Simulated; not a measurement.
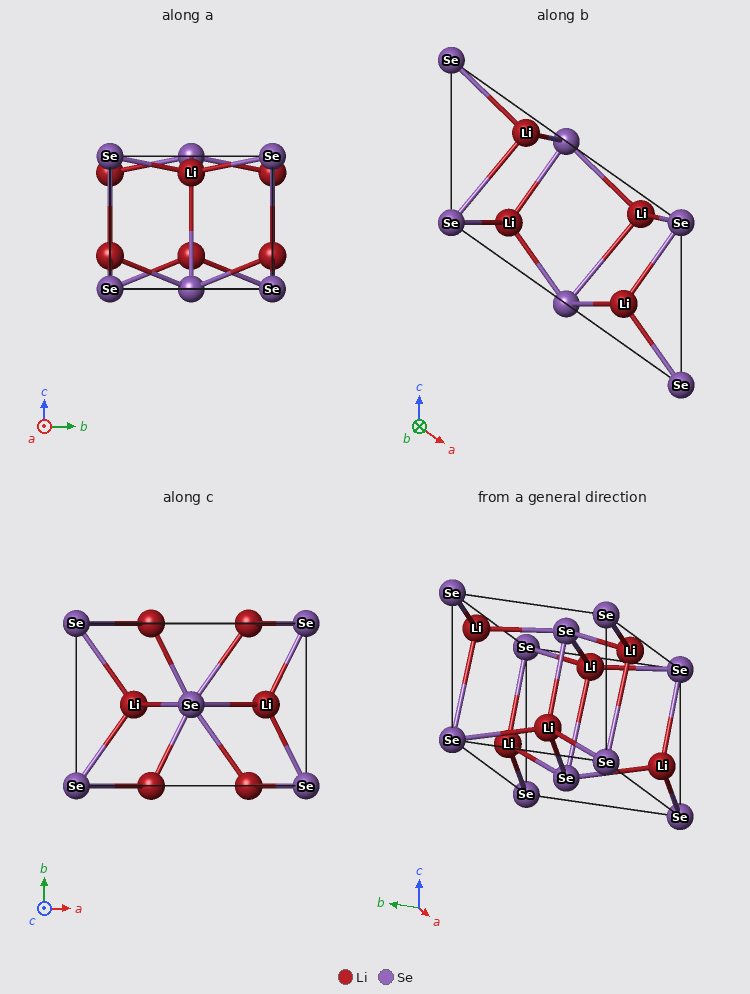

An orthographic ball-and-stick view of the structure, along the a axis, along the b axis, along the c axis and from a general direction. The frame is the conventional unit cell; atoms at its boundary are shown with their periodic copies.

### Work out the formula from the picture.

Li2Se. The cell holds 4 Li, 2 Se, counting shared atoms by their share.

### What are the crystal system and the lattice centring?

Base-centred monoclinic.

### Which space group does it belong to?

Cm (No. 8).

### In how many dimensions do the bonds extend?

The bonds build a three-dimensional framework.

Source of the structure: a structure as deposited in the Crystallography Open Database. The cell was then strained or its atoms displaced on purpose. The program was used for an electronic-structure calculation on it.

At this level of theory the run's own cell isn't at rest (force components up to 1.0 eV/Å), so its distances can differ from those at equilibrium, the more so the softer the solid.

The r2SCAN single point behind this (3 atoms in its input) needed 41 s on one thread of Arm Neoverse V1, with a peak memory of 0.54 GiB. Command: `dft run input.yaml --threads 1 --pin off --max-ram 2560MiB --backend cpu --events-out ev --progress --plain --runs-dir out`. The host was shared, so the time is rough. The program was a development build.
